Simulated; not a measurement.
System: Bi₂Te₂Se, space group R-3m (No. 166), 5 atoms in the cell, epitaxial (xy) strain −1.1%.

```cif
data_structure
_symmetry_space_group_name_H-M 'R-3m:H'
_symmetry_Int_Tables_number 166
_cell_length_a 4.2581
_cell_length_b 4.2581
_cell_length_c 31.2061
_cell_angle_alpha 90.000
_cell_angle_beta 90.000
_cell_angle_gamma 120.000
_cell_volume 490.01
loop_
_atom_site_label
_atom_site_type_symbol
_atom_site_symmetry_multiplicity
_atom_site_Wyckoff_symbol
_atom_site_fract_x
_atom_site_fract_y
_atom_site_fract_z
_atom_site_occupancy
Bi1 Bi 6 c 0.66667 0.33333 0.94020 1
Te1 Te 6 c 0.33333 0.66667 0.88326 1
Se1 Se 3 a 0.00000 0.00000 0.00000 1
```

DFT, HSE06, plane waves, PAW, no spin polarisation, 4×4×4 k mesh, 420 eV cutoff.

Predict the main features of the density of states.

There is a gap; over the k points computed it is 0.79 eV (direct among those points). Within the window shown, the tallest peak of the filled states lies 1.2 eV under the valence-band top, at about 6.3 states per eV and cell.

Spin-orbit coupling is left out, which matters for Bi and Te. The k mesh is coarse, so the curve is spiky and fine features aren't converged.

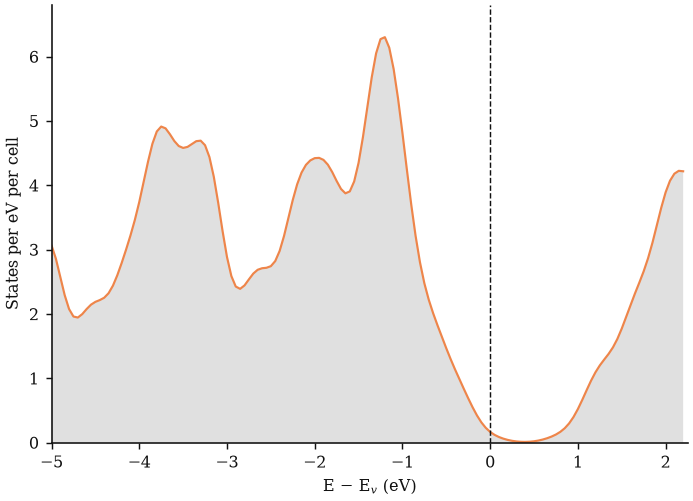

Density of states. Energies are counted from the top of the valence band. The curve is built from the levels of the k mesh with Gaussians 0.4 eV wide, which also blur the band edges.

Timing: the HSE06 single point behind this (5 atoms in its input) took 2.2 min on 4 threads of Arm Neoverse V2. Command: `dft run input.yaml --threads 4 --pin off --max-ram 4608MiB --backend cpu --events-out ev --progress --plain --runs-dir out`. The host was shared, so the time is rough. The program was a development build.
